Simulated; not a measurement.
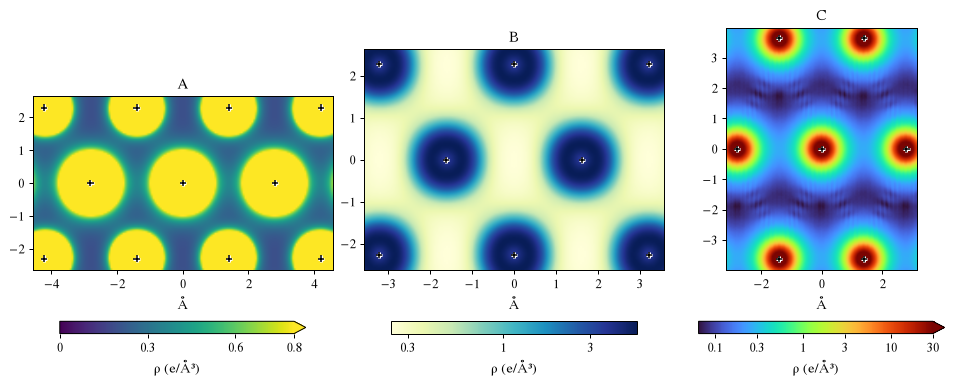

The valence charge density (pseudo) of 3 systems, each on a plane through atoms (crosses mark nuclei in the plane).

Computed with Kohn-Sham DFT of a periodic cell, PBEsol, built-in PAW.

System 1: Ge, the (001) plane of the conventional cell. Space group P-1; a structure from a database of computed crystals, not necessarily the ambient phase; changed on purpose from its base cell (atoms moved at random by about 0.05 A).

```xyz
2
Lattice="0.0000 0.0000 2.7948 -2.5745 2.5745 1.3974 -2.5745 -2.5745 1.3974" Properties=species:S:1:pos:R:3 pbc="T T T"
Ge   -3.8819   -0.0149    3.1298
Ge   -1.2670    0.0149    2.4599
```

System 2: W, the (110) plane of the conventional cell. Space group Im-3m; computed pressure about −19 GPa in this cell.

```yaml
crystal:
  lattice:
    - [3.22676, 0.00000, 0.00000]
    - [0.00000, 3.22676, 0.00000]
    - [0.00000, 0.00000, 3.22676]
  atoms:
    - { symbol: W, position: [0.00000, 0.00000, 0.00000] }
    - { symbol: W, position: [0.50000, 0.50000, 0.50000] }
```

System 3: MnPt, the (101) plane of the conventional cell. Space group P4/mmm; spin-polarised.

**Which map belongs to which system?**

Panel A is system 3, MnPt: the plane holds Pt and Mn. Mn–Pt (2.69 Å): the density is about 0.35 e/Å³ at the midpoint. Panel B is system 2, W: the plane holds W. W–W (2.79 Å): the density is about 0.39 e/Å³ at the midpoint. Panel C is system 1, Ge: the plane holds Ge. Ge–Ge (2.79 Å): ρ is about 0.26 e/Å³ halfway.

Cost: 3 timed runs behind this (PBEsol single point) took 2.4 to 29 s of wall time each, on one thread of Intel Xeon at 2.3 GHz. Launch command: `dft run input.yaml --threads 1 --pin off --max-ram 3584MiB --backend cpu --events-out ev --progress --plain --runs-dir out`. The hosts were shared, and the program was a development build.
